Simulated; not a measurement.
Consider ZnO.

```yaml
crystal:
  lattice:
    - [3.21380, 0.00000, 0.00000]
    - [-1.60690, 2.78323, 0.00000]
    - [0.00000, 0.00000, 5.18802]
  atoms:
    - { symbol: Zn, position: [0.33333, 0.66667, 0.50004] }
    - { symbol: Zn, position: [0.66667, 0.33333, 0.00004] }
    - { symbol: O, position: [0.66667, 0.33333, 0.37897] }
    - { symbol: O, position: [0.33333, 0.66667, 0.87897] }
```

Space group P6₃mc; computed pressure about 2 GPa in this cell.

All numbers below come from DFT, PBEsol, PAW with the program's default frozen-core files, scalar-relativistic; relaxation of atoms.

Q: What will maps of the valence pseudo-density and electron localisation function show?

A: Zn–O (1.97 Å): the density is about 0.64 e/Å³ at the midpoint; the ELF peaks at about 0.85 in the valence shell of O, 0.6 Å from its nucleus, and is about 0.25 at the midpoint; no shared electron pair shows on this line.

Q: Does the calculation make it a metal, or give it a gap?

A: It is gapped, with a Kohn–Sham gap of 0.72 eV at the computed k-points, an upper bound to the gap of this method.

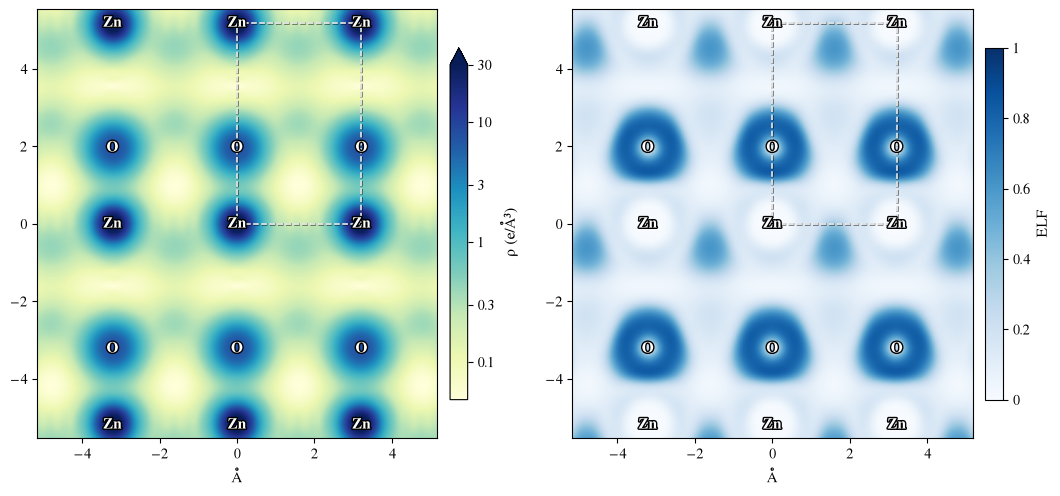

Computed valence pseudo-density and electron localisation function on the (100) plane of the conventional cell, in this order. Atoms just off the plane (Zn, 0.9 Å away and O, 0.9 Å away) can leave unmarked features too.

Core electrons are frozen (PAW), and the valence fields are smoothed inside the atomic spheres.

Timing: the PBEsol relaxation behind this (4 atoms in its input) took 4.5 s (wall time) on one thread of Arm Neoverse V1, with a peak memory of 0.32 GiB. The command was `dft run input.yaml --threads 1 --pin off --max-ram 3072MiB --backend cpu --events-out ev --progress --plain --runs-dir out`. The host was shared, so the time is rough. The program was a development build.
